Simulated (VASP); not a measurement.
## Geometry relaxation of CaC$_{2}$

- system: CaC$_{2}$ (I4/mmm, 3 atoms in the cell)
- method: Kohn-Sham DFT of a periodic cell, PBEsol, VASP PAW PBE potentials, recommended, no spin polarisation (VASP 6.6.1)

The structure derives from a Materials Project entry.

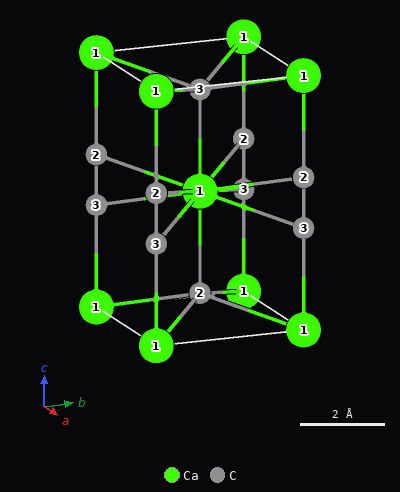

Fig. 1: The starting structure (ball-and-stick view of the cell 2 times as large as that of the calculation, set on its symmetry axes, seen slightly off an axis; atoms are numbered from 1 in the order of the input). An atom can appear more than once, as a periodic image. Near neighbours in the periodic cell (some may lie outside the picture): Ca has 10 C at 2.54 to 2.78 Å; C has 1 C at 1.26 Å and 5 Ca at 2.54 to 2.78 Å.

**INCAR**
```
SYSTEM = CaC2
PREC = Accurate ; ENCUT = 600
EDIFF = 1E-7 ; ISMEAR = 0
SIGMA = 0.03 ; LREAL = .FALSE.
LASPH = .TRUE. ; NELM = 80
ALGO = Normal ; ISIF = 4
LWAVE = .FALSE. ; LCHARG = .FALSE.
GGA = PS ; IBRION = 2
NSW = 40 ; EDIFFG = -0.01
```

**KPOINTS**
```
regular mesh
0
G
  10 10 10
  0 0 0
```

**POSCAR**
```
CaC2                                    
1.0
   -1.9119881311      1.9119881311      3.1720377189
    1.9119881311     -1.9119881311      3.1720377189
    1.9119881311      1.9119881311     -3.1720377189
  Ca              C             
     1     2
Direct
     1.0000000000000000    1.0000000000000000    0.0000000000000000
     0.5994265928922601    0.5994265928922601    0.0000000000000000
     0.4005734071077399    0.4005734071077399    1.0000000000000000
```

Machine: 1 thread of Intel Xeon (Granite Rapids), 192 GiB of memory available, shared host.

Launched with:
```bash
cat potpaw_PBE.64/Ca_sv/POTCAR potpaw_PBE.64/C/POTCAR > POTCAR
mpirun -np 1 vasp_std > vasp.out
```

**OSZICAR**
```
N       E                     dE             d eps       ncg     rms          rms(c)
DAV:   1     0.131647749374E+03    0.13165E+03   -0.98218E+03  2652   0.147E+03
DAV:   2    -0.154020123531E+02   -0.14705E+03   -0.14230E+03  3098   0.327E+02
DAV:   3    -0.232200263869E+02   -0.78180E+01   -0.77838E+01  3517   0.733E+01
DAV:   4    -0.235617689439E+02   -0.34174E+00   -0.34152E+00  4885   0.137E+01
DAV:   5    -0.235633356510E+02   -0.15667E-02   -0.15665E-02  3540   0.104E+00    0.871E+00
DAV:   6    -0.213784822658E+02    0.21849E+01   -0.51269E+00  3207   0.140E+01    0.425E+00
DAV:   7    -0.211909530191E+02    0.18753E+00   -0.14083E+00  4024   0.706E+00    0.167E+00
DAV:   8    -0.211917770100E+02   -0.82399E-03   -0.22934E-01  3337   0.352E+00    0.443E-01
DAV:   9    -0.211852968301E+02    0.64802E-02   -0.32496E-02  3505   0.122E+00    0.129E-01
DAV:  10    -0.211857671547E+02   -0.47032E-03   -0.42369E-03  4225   0.459E-01    0.645E-02
DAV:  11    -0.211858465958E+02   -0.79441E-04   -0.14551E-04  3641   0.993E-02    0.528E-02
DAV:  12    -0.211857873931E+02    0.59203E-04   -0.27573E-04  3407   0.135E-01    0.692E-03
DAV:  13    -0.211857886709E+02   -0.12777E-05   -0.21683E-05  4286   0.361E-02    0.448E-03
DAV:  14    -0.211857883700E+02    0.30087E-06   -0.70202E-07  3413   0.839E-03    0.262E-03
DAV:  15    -0.211857880586E+02    0.31139E-06   -0.16669E-07  2668   0.407E-03    0.544E-04
DAV:  16    -0.211857880612E+02   -0.26012E-08   -0.51173E-08  2181   0.183E-03
   1 F= -.21185788E+02 E0= -.21185788E+02  d E =-.211858E+02
```

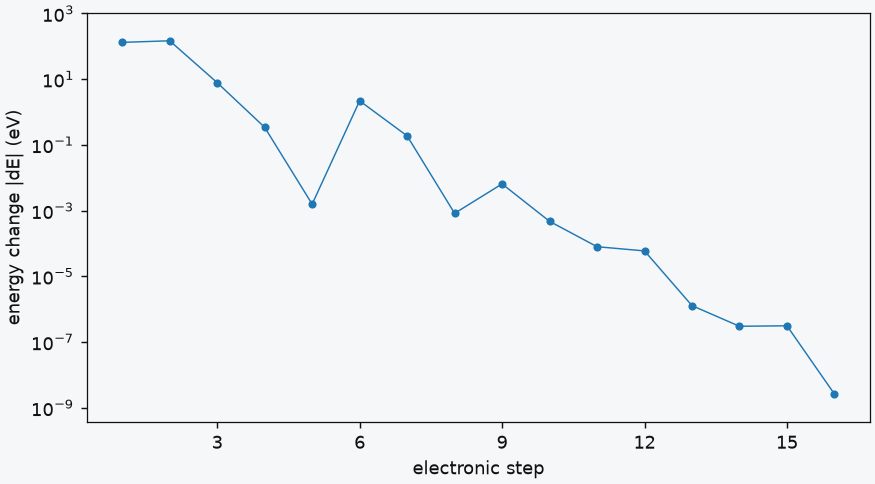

Fig. 2: Convergence of the self-consistent field: energy change |dE| against the electronic step. It takes 16 electronic steps. The density is held fixed in the first few steps, and dE rises again when its update begins.

**Parts of OUTCAR**
```
SYSTEM = CaC2
   PREC = Accurate
   ENCUT = 600
   EDIFF = 1E-7
   ISMEAR = 0
   LREAL = .FALSE.
   LASPH = .TRUE.
   NELM = 80
   ISIF = 4
   GGA = PS
   IBRION = 2
   NSW = 40
   EDIFFG = -0.01

 ion  position               nearest neighbor table
   1  0.000  0.000  0.000-   2 2.54   3 2.54
   2  0.599  0.599  0.000-   3 1.26   1 2.54
   3  0.401  0.401  0.000-   2 1.26   1 2.54

  LATTYP: Found a body centered tetragonal cell.
 ALAT       =     3.8239762622
 C/A-ratio  =     1.6590258419

  Lattice vectors:

 A1 = (  -1.9119881311,   1.9119881311,   3.1720377189)
 A2 = (   1.9119881311,  -1.9119881311,   3.1720377189)
 A3 = (   1.9119881311,   1.9119881311,  -3.1720377189)

Analysis of symmetry for initial positions (statically):
=====================================================================
 Subroutine PRICEL returns:
 Original cell was already a primitive cell.

 Routine SETGRP: Setting up the symmetry group for a
 body centered tetragonal supercell.

 Subroutine GETGRP returns: Found 16 space group operations
 (whereof 16 operations were pure point group operations)
 out of a pool of 16 trial point group operations.

The static configuration has the point symmetry D_4h.

Analysis of symmetry for dynamics (positions and initial velocities):
=====================================================================
 Subroutine PRICEL returns:
 Original cell was already a primitive cell.

 Routine SETGRP: Setting up the symmetry group for a
 body centered tetragonal supercell.

 Subroutine GETGRP returns: Found 16 space group operations
 (whereof 16 operations were pure point group operations)
 out of a pool of 16 trial point group operations.

The dynamic configuration has the point symmetry D_4h.

 Subroutine INISYM returns: Found 16 space group operations
 (whereof 16 operations are pure point group operations),
 and found     1 'primitive' translations

----------------------------------------------------------------------------------------

                                     Primitive cell

  volume of cell :      46.3841

  direct lattice vectors                    reciprocal lattice vectors
    -1.911988131  1.911988131  3.172037719     0.000000000  0.261507899  0.157627382
     1.911988131 -1.911988131  3.172037719     0.261507899  0.000000000  0.157627382
     1.911988131  1.911988131 -3.172037719     0.261507899  0.261507899  0.000000000

  length of vectors
     4.168119542  4.168119542  4.168119542     0.305340421  0.305340421  0.369828018

  position of ions in fractional coordinates (direct lattice)
     0.000000000  0.000000000  0.000000000
     0.599426593  0.599426593  0.000000000
     0.400573407  0.400573407  0.000000000

  ion indices of the primitive-cell ions
   primitive index   ion index
                 1           1
                 2           2
                 3           3

----------------------------------------------------------------------------------------

 KPOINTS: regular mesh

Automatic generation of k-mesh.
 Grid dimensions read from file:
 generate k-points for:   10   10   10

 Generating k-lattice:

  Cartesian coordinates                     Fractional coordinates (reciprocal lattice)
     0.000000000  0.026150790  0.015762738     0.100000000  0.000000000  0.000000000
     0.026150790  0.000000000  0.015762738     0.000000000  0.100000000  0.000000000
     0.026150790  0.026150790  0.000000000     0.000000000  0.000000000  0.100000000

  Length of vectors
     0.030534042  0.030534042  0.036982802

  Shift w.r.t. Gamma in fractional coordinates (k-lattice)
     0.000000000  0.000000000  0.000000000

 Subroutine IBZKPT returns following result:
 ===========================================

 Found    102 irreducible k-points:

 Following reciprocal coordinates:
            Coordinates               Weight
  0.000000  0.000000  0.000000      1.000000
  0.100000  0.000000 -0.000000      8.000000
  0.200000  0.000000 -0.000000      8.000000
  0.300000 -0.000000  0.000000      8.000000
  0.400000  0.000000 -0.000000      8.000000
  0.500000  0.000000 -0.000000      4.000000
  0.100000  0.100000 -0.000000      8.000000
  0.200000  0.100000  0.000000     16.000000
  0.300000  0.100000  0.000000     16.000000
  0.400000  0.100000 -0.000000     16.000000
  0.500000  0.100000 -0.000000     16.000000
 -0.400000  0.100000 -0.000000     16.000000
 -0.300000  0.100000 -0.000000     16.000000
 -0.200000  0.100000  0.000000     16.000000
 -0.100000  0.100000  0.000000      4.000000
  0.200000  0.200000 -0.000000      8.000000
  0.300000  0.200000 -0.000000     16.000000
  0.400000  0.200000  0.000000     16.000000
  0.500000  0.200000 -0.000000     16.000000
 -0.400000  0.200000  0.000000     16.000000
 -0.300000  0.200000 -0.000000     16.000000
 -0.200000  0.200000  0.000000      4.000000
  0.300000  0.300000  0.000000      8.000000
  0.400000  0.300000  0.000000     16.000000
 [... further k-points ...]
   k-points           NKPTS =    102   k-points in BZ     NKDIM =    102   number of bands    NBANDS=     13
   number of dos      NEDOS =    301   number of ions     NIONS =      3
   total plane-waves  NPLWV =  46656
   dimension x,y,z NGX =    36 NGY =   36 NGZ =   36
   dimension x,y,z NGXF=    72 NGYF=   72 NGZF=   72
   ions per type =               1   2
   NGX,Y,Z   is equivalent  to a cutoff of  14.36, 14.36, 14.36 a.u.
   NGXF,Y,Z  is equivalent  to a cutoff of  28.72, 28.72, 28.72 a.u.
 SYSTEM =  CaC2
   PREC   = accura    normal or accurate (medium, high low for compatibility)
   ISTART =      0    job   : 0-new  1-cont  2-samecut
   ICHARG =      2    charge: 1-file 2-atom 10-const
   ISPIN  =      1    spin polarized calculation?
   LNONCOLLINEAR =      F non collinear calculations
   LSORBIT =      F    spin-orbit coupling
   LASPH  =      T    aspherical Exc in radial PAW
   ENCUT  =  600.0 eV  44.10 Ry    6.64 a.u.   8.32  8.32  8.32*2*pi/ulx,y,z
   NELM   =     80;   NELMIN=  2; NELMDL= -5     # of ELM steps
   EDIFF  = 0.1E-06   stopping-criterion for ELM
   LREAL  =      F    real-space projection
   EDIFFG = -.1E-01   stopping-criterion for IOM
   NSW    =     40    number of steps for IOM
   IBRION =      2    ionic relax: 0-MD 1-quasi-New 2-CG
   NFREE  =      1    steps in history (QN), initial steepest desc. (CG)
   ISIF   =      4    stress and relaxation
   ISYM   =      2    0-nonsym 1-usesym 2-fastsym
   POTIM  = 0.5000    time-step for ionic-motion
   TEBEG  =    0.0;   TEEND  =   0.0 temperature during run
   PSTRESS=    0.0 pullay stress
   NELECT =      18.0000    total number of electrons
   NUPDOWN=      -1.0000    fix difference up-down
   EMIN   =  10.00;   EMAX   =-10.00  energy-range for DOS
   EFERMI =   0.00;   METHOD = LEGACY
   ISMEAR =     0;   SIGMA  =   0.03  broadening in eV -4-tet -1-fermi 0-gaus
   EFERMI_NEDOS =   21; number of points for ismear=-14 and -15
   IALGO  =     38    algorithm
   IMIX   =      4    mixing-type and parameters
     AMIX     =   0.40;   BMIX     =  1.00
     AMIX_MAG =   1.60;   BMIX_MAG =  1.00
  volume/ion in A,a.u.               =      15.46       104.34
  Fermi-wavevector in a.u.,A,eV,Ry     =   1.194106  2.256533 19.400389  1.425888
  Thomas-Fermi vector in A             =   2.330104
   LORBIT       =      0    0 simple, 1 ext, 2 COOP (PROOUT), +10 PAW based schemes
   GGA     = PS    functional components
   LHFCALC =     F    Hartree Fock is set to
   AEXX    =    0.0000 exact exchange contribution
   IVDW    =     0    specifies the selected vdW correction
   LEPSILON=     F    determine dielectric tensor
   LRPA    =     F    only Hartree local field effects (RPA)
 conjugate gradient relaxation of ions
 non-spin polarized calculation
 Gauss-broadening in eV      SIGMA  =   0.03
  energy-cutoff  :      600.00
  volume of cell :       46.38
 maximum number of plane-waves:      1569
 NGX is ok and might be reduce to    36
   NGX = 17   NGY = 17   NGZ = 17

 number of electron      18.0000001 magnetization

 Free energy of the ion-electron system (eV)
  ---------------------------------------------------
  ext. energy  EPLUGINS =         0.00000000
  ---------------------------------------------------
  free energy    TOTEN  =       -21.18578806 eV

  energy without entropy =      -21.18578806  energy(sigma->0) =      -21.18578806

 E-fermi :   1.7603     XC(G=0):  -9.7487     alpha+bet :-10.7713

 val. band max:        1.5908200164   @ k =  -0.4000  -0.4000   0.4000
 cond. band min:       2.6418742306   @ k =   0.5000   0.5000  -0.0000
 fundamental gap:      1.0510542143
 Fermi energy:         1.7602720460

 k-point     1 :       0.0000    0.0000    0.0000
  band No.  band energies     occupation
      1     -37.0415      2.00000
      2     -18.1415      2.00000
      3     -18.1415      2.00000
      4     -18.0214      2.00000
      5     -11.3321      2.00000
      6      -1.2121      2.00000
      7      -0.6327      2.00000
      8       0.6379      2.00000
      9       0.6379      2.00000
     10       4.6683      0.00000
     11       4.6683      0.00000
     12       5.9228      0.00000
     13       6.8656      0.00000

 k-point     2 :       0.1000    0.0000   -0.0000
  band No.  band energies     occupation
      1     -37.0403      2.00000
      2     -18.1592      2.00000
      3     -18.1411      2.00000
      4     -18.0264      2.00000
      5     -11.2840      2.00000
      6      -1.5037      2.00000
      7      -0.4196      2.00000
      8       0.5241      2.00000
      9       0.5308      2.00000
     10       4.7467      0.00000
     11       4.8229      0.00000
     12       6.0621      0.00000
     13       7.1009      0.00000

 k-point     3 :       0.2000    0.0000   -0.0000
  band No.  band energies     occupation
      1     -37.0371      2.00000
      2     -18.2063      2.00000
      3     -18.1401      2.00000
      4     -18.0376      2.00000
      5     -11.1567      2.00000
      6      -1.9691      2.00000
      7      -0.2960      2.00000
      8       0.2756      2.00000
      9       0.4002      2.00000
     10       5.0022      0.00000
     11       5.2555      0.00000
     12       6.4562      0.00000
     13       7.7102      0.00000

 k-point     4 :       0.3000   -0.0000    0.0000
  band No.  band energies     occupation
      1     -37.0331      2.00000
      2     -18.2649      2.00000
      3     -18.1388      2.00000
      4     -18.0495      2.00000
      5     -10.9965      2.00000
      6      -2.3988      2.00000
      7      -0.5088      2.00000
      8      -0.0019      2.00000
      9       0.5229      2.00000
     10       5.4502      0.00000
     11       5.9106      0.00000
     12       7.0539      0.00000
     13       8.3680      0.00000

 k-point     5 :       0.4000    0.0000   -0.0000
  band No.  band energies     occupation
      1     -37.0299      2.00000
      2     -18.3119      2.00000
      3     -18.1377      2.00000
      4     -18.0583      2.00000
      5     -10.8642      2.00000
      6      -2.7039      2.00000
      7      -0.7353      2.00000
      8      -0.2036      2.00000
      9       0.6693      2.00000
     10       6.0193      0.00000
     11       6.7293      0.00000
     12       7.7033      0.00000
     13       8.1754      0.00000

 [... the levels of 18 k-points are left out ...]

 k-point    24 :       0.4000    0.3000    0.0000
  band No.  band energies     occupation
      1     -37.0240      2.00000
      2     -18.2717      2.00000
      3     -18.2239      2.00000
      4     -18.0698      2.00000
      5     -10.8965      2.00000
      6      -2.2846      2.00000
      7      -0.9227      2.00000
      8      -0.4668      2.00000
      9       0.9576      2.00000
     10       4.5767      0.00000
     11       6.3997      0.00000
     12       8.2872      0.00000
     13       8.6187      0.00000

 [... further k-points ...]

------------------------ aborting loop because EDIFF is reached ----------------------------------------

  FORCE on cell =-STRESS in cart. coord.  units (eV):
  Direction    XX          YY          ZZ          XY          YZ          ZX
  --------------------------------------------------------------------------------------
  -------------------------------------------------------------------------------------
  Total       -0.0056632     -0.0056632     -0.0097615      0.0000000      0.0000000      0.0000000
  in kB       -0.1956171     -0.1956171     -0.3371772      0.0000000      0.0000000      0.0000000
  external PRESSURE =      -0.2428038 kB  Pullay stress =       0.0000000 kB

 VOLUME and BASIS-vectors are now :
 -----------------------------------------------------------------------------
  energy-cutoff  :      600.00
  volume of cell :       46.38
      direct lattice vectors                 reciprocal lattice vectors
    -1.911988131  1.911988131  3.172037719     0.000000000  0.261507899  0.157627382
     1.911988131 -1.911988131  3.172037719     0.261507899  0.000000000  0.157627382
     1.911988131  1.911988131 -3.172037719     0.261507899  0.261507899  0.000000000

 POSITION                                       TOTAL-FORCE (eV/Angst)
 -----------------------------------------------------------------------------------
      0.00000      0.00000      0.00000         0.000000      0.000000      0.000000
      0.00000      0.00000      3.80281        -0.000000     -0.000000     -0.004970
      0.00000      0.00000      2.54127         0.000000      0.000000      0.004970
 -----------------------------------------------------------------------------------
    total drift:                                0.000000      0.000000     -0.000000

  FREE ENERGIE OF THE ION-ELECTRON SYSTEM (eV)
  ---------------------------------------------------
  free  energy   TOTEN  =       -21.1857880612 eV

  energy  without entropy=      -21.1857880612  energy(sigma->0) =      -21.18578806

 reached required accuracy - stopping structural energy minimisation
```

**CONTCAR**
```
CaC2
   1.00000000000000
    -1.9119881311000000    1.9119881311000000    3.1720377189000000
     1.9119881311000000   -1.9119881311000000    3.1720377189000000
     1.9119881311000000    1.9119881311000000   -3.1720377189000000
  Ca              C
     1     2
Direct
     0.0000000000000000    0.0000000000000000    0.0000000000000000
     0.5994265928922573    0.5994265928922573    0.0000000000000000
     0.4005734071077427    0.4005734071077427    0.0000000000000000

  0.00000000E+00  0.00000000E+00  0.00000000E+00
  0.00000000E+00  0.00000000E+00  0.00000000E+00
  0.00000000E+00  0.00000000E+00  0.00000000E+00
```

**Key numbers**

```json
{"quantity": "outcome", "value": "converged"}
{"quantity": "space group (tolerance 0.01 Å)", "value": "I4/mmm (139)"}
{"quantity": "electrons treated", "value": "18"}
{"quantity": "free energy", "value": "−21.1858 eV"}
{"quantity": "gap on the k-point mesh", "value": "1.05 eV"}
{"quantity": "pressure", "value": "−0.02 GPa"}
{"quantity": "final volume", "value": "46.38 Å³"}
{"quantity": "largest force (length of the vector)", "value": "0.005 eV/Å"}
{"quantity": "wall time", "value": "43 s"}
{"quantity": "peak memory", "value": "0.25 GiB"}
```
